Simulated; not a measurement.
```
CELL_PARAMETERS angstrom
4.40124 0.00000 0.00000
0.00000 4.40124 0.00000
0.00000 0.00000 4.40124
ATOMIC_POSITIONS crystal
Al 0.50000 0.50000 0.00000
Al 0.50000 0.00000 0.50000
Al 0.00000 0.50000 0.50000
Ga 0.00000 0.00000 0.00000
N 0.74446 0.74446 0.25554
N 0.74446 0.25554 0.74446
N 0.25554 0.74446 0.74446
N 0.25554 0.25554 0.25554
```

Space group P-43m; a structure from a database of computed crystals, not necessarily the ambient phase.

These are results of an electronic-structure code, DFT r2SCAN, scalar-relativistic, plane waves, PAW, not measurements.

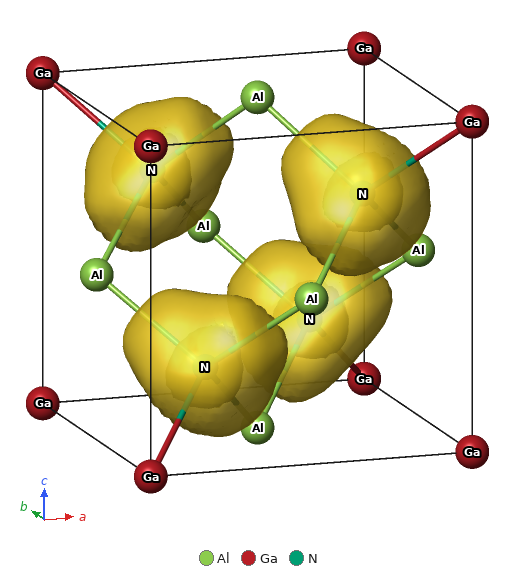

Al$_{3}$GaN$_{4}$. Isosurface of the electron localisation function at 0.75 (yellow), seen slightly off an axis. Only the valence region is drawn (cores and ρ < 0.01 e/Å³ removed). Sticks mark near contacts.

In a PAW calculation such maps are meaningful between the atoms, not at the nuclei.

Q: What do the ELF domains correspond to?

A: At this value the surface marks out four regions on N in which the atom's valence shell and bonds are merged, counted in one cell of 8 atoms. Any copies at cell faces, edges or corners count once. Along the contacts the grid gives the following. Al–N (1.89 Å): the ELF peaks at about 0.90 between the atoms, as expected for a polar covalent bond. Ga–N (1.95 Å): the ELF peaks at about 0.85 in the valence shell of N, 0.7 Å from its nucleus, and is about 0.45 at the midpoint.

Q: Does the calculation make it a metal, or give it a gap?

A: It is gapped, with a Kohn–Sham gap of 4.0 eV on the k-point mesh, an upper bound to the gap of this method.

A run of the r2SCAN cell relaxation behind this (8 atoms in its input) took 42 s of wall time on 2 threads of Intel Xeon Platinum 8259CL (Skylake/Cascade Lake), with a peak memory of 0.61 GiB. Command: `dft run input.yaml --threads 2 --pin off --max-ram 5120MiB --backend cpu --events-out ev --progress --plain --runs-dir out`. The host was shared, and the program was a development build.
